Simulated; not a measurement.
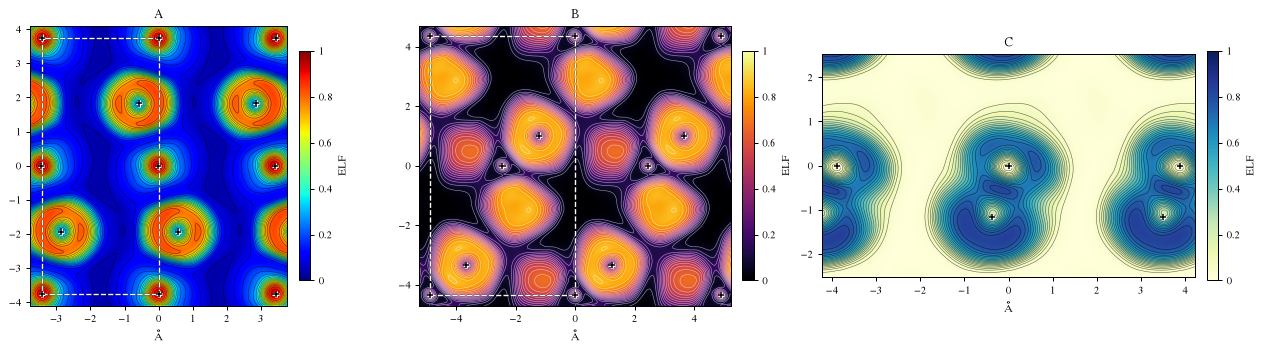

The electron localisation function of 3 systems, each on a plane through atoms (crosses mark nuclei in the plane).

These are results of an electronic-structure code, Kohn-Sham DFT of a periodic cell, PBE, built-in PAW, not measurements.

System 1: HPbNO₄, the (001) plane of the conventional cell. Space group P1; a generated structure, not necessarily the stable one; not relaxed (largest force 0.6 eV/Å).

```yaml
crystal:
  lattice:
    - [3.88261, 0.00179, -0.03682]
    - [0.17468, 4.36307, -0.01658]
    - [0.76305, 0.84428, 5.91554]
  atoms:
    - { symbol: H, position: [0.61511, 0.89559, 0.19844] }
    - { symbol: Pb, position: [0.64597, 0.44651, 0.91685] }
    - { symbol: N, position: [0.71474, 0.23810, 0.50058] }
    - { symbol: O, position: [0.16958, 0.47007, 0.77768] }
    - { symbol: O, position: [0.62919, 0.97045, 0.49845] }
    - { symbol: O, position: [0.56424, 0.92583, 0.03849] }
    - { symbol: O, position: [0.78022, 0.42250, 0.31951] }
```

System 2: SiO₂, the (101̄) plane of the conventional cell. Space group I-42d; a cell that goes back to a database of computed crystals (as listed there, or changed since), not necessarily the ambient phase; not relaxed (largest force 0.8 eV/Å); computed pressure about 12 GPa in this cell.

```yaml
crystal:
  lattice:
    - [4.88762, 0.00000, 0.00000]
    - [0.00000, 4.88762, 0.00000]
    - [0.00000, 0.00000, 7.21253]
  atoms:
    - { symbol: Si, position: [0.00000, 0.50000, 0.25000] }
    - { symbol: Si, position: [0.50000, 0.00000, 0.75000] }
    - { symbol: Si, position: [0.00000, 0.00000, 0.00000] }
    - { symbol: Si, position: [0.50000, 0.50000, 0.50000] }
    - { symbol: O, position: [0.40321, 0.25000, 0.62500] }
    - { symbol: O, position: [0.90321, 0.75000, 0.12500] }
    - { symbol: O, position: [0.75000, 0.40321, 0.37500] }
    - { symbol: O, position: [0.25000, 0.90321, 0.87500] }
    - { symbol: O, position: [0.25000, 0.59679, 0.37500] }
    - { symbol: O, position: [0.75000, 0.09679, 0.87500] }
    - { symbol: O, position: [0.09679, 0.25000, 0.12500] }
    - { symbol: O, position: [0.59679, 0.75000, 0.62500] }
```

System 3: CuO, the (101) plane of the conventional cell. Space group Cc; not relaxed (largest force 0.8 eV/Å); computed pressure about 6 GPa in this cell.

```
CELL_PARAMETERS angstrom
4.68930 0.00000 0.00000
0.00000 3.42680 0.00000
-0.86055 0.00000 5.05944
ATOMIC_POSITIONS crystal
Cu 0.25000 0.75320 0.50000
Cu 0.75000 0.25320 0.50000
Cu 0.25000 0.24680 0.00000
Cu 0.75000 0.74680 0.00000
O 0.48850 0.08290 0.75370
O 0.98850 0.58290 0.75370
O 0.48850 0.91710 0.25370
O 0.98850 0.41710 0.25370
```

Which map belongs to which system?

Panel A is system 3, CuO: the plane holds Cu and O. Cu–O (1.91 Å): the ELF peaks at about 0.80 in the valence shell of O, 0.6 Å from its nucleus, and is about 0.20 at the midpoint (no shared electron pair shows on this line). Panel B is system 2, SiO₂: the plane holds Si and O. Si–O (1.59 Å): the ELF peaks at about 0.85 between the atoms; a polar covalent bond. Panel C is system 1, HPbNO₄: the plane holds N and O. N–O (1.23 Å): the ELF peaks at about 0.80 between the atoms (inside overlapping PAW spheres, so only a guide) (localised, covalent bonding).

Timing: 3 timed runs behind this (PBE single point; inputs of 4 to 7 atoms) needed 2.6 to 17 s of wall time each, on 1 to 8 threads of various AMD EPYC and Intel Xeon processors. Launch command of the longest: `dft run input.yaml --threads 1 --pin off --max-ram 3584MiB --backend cpu --events-out ev --progress --plain --runs-dir out`. The hosts were shared, and the program was a development build.
